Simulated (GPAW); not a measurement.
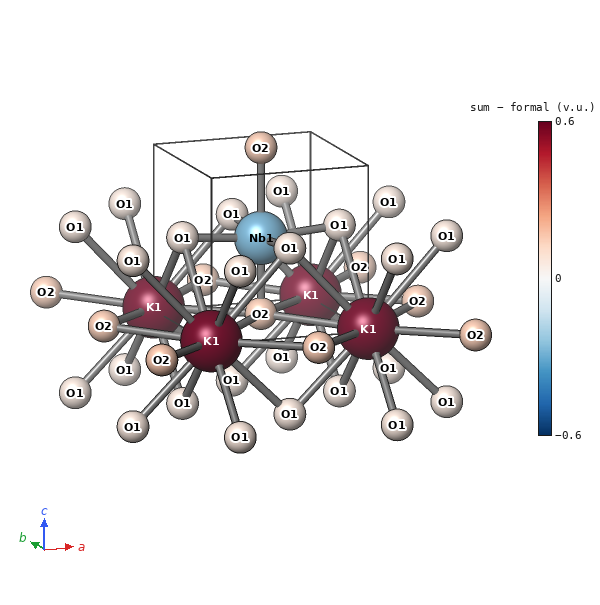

Atoms of KNbO3 in space group P4mm coloured by their computed bond-valence sum less the size of their formal valence (view slightly off an axis).

Bond valence s = exp((R0 − d)/b), R0 fitted to published crystal structures with b = 0.37 Å; R0 in Å: Nb5+–O 1.908; K+–O 2.088.

The cell is taken from an entry of the Crystallography Open Database, as set up for an electronic-structure calculation.

```xyz
5
Lattice="3.9960 0.0000 0.0000 0.0000 3.9960 0.0000 0.0000 0.0000 4.0630" Properties=species:S:1:pos:R:3 pbc="T T T"
Nb    1.9980    1.9980    2.0315
K     0.0000    0.0000    0.0731
O     0.0000    1.9980    2.1940
O     1.9980    0.0000    2.1940
O     1.9980    1.9980    0.1788
```

Site labels: Nb1 at 0.500, 0.500, 0.500; K1 at 0.000, 0.000, 0.018; O1 at 0.000, 0.500, 0.540; O2 at 0.500, 0.500, 0.044.

Which site departs most from its formal valence?

Answer. K1, whose sum is 1.59 against 1: it is overbonded, its bonds being short for the ion.

Give the sums of all sites.

Answer.
| site | x, y, z | formal valence | bond-valence sum | difference |
| --- | --- | --- | --- | --- |
| Nb1 | 0.500, 0.500, 0.500 | +5 | 4.71 | -0.29 |
| K1 | 0.000, 0.000, 0.018 | +1 | 1.59 | 0.59 |
| O1 | 0.000, 0.500, 0.540 | −2 | 2.07 | 0.07 |
| O2 | 0.500, 0.500, 0.044 | −2 | 2.15 | 0.15 |

Is the structure strained by this measure?

Answer. The global instability index (root mean square of the differences over all atoms) is 0.30 v.u.: above 0.2, which by the usual rule of thumb marks a strained structure. The cell was not relaxed for this table, and a volume that is off by a few per cent shifts all sums together.

Run time: the PBE single point behind this (5 atoms in its input) took 1.8 min (wall time) on one thread of Arm Neoverse V1. The host was shared with other jobs.
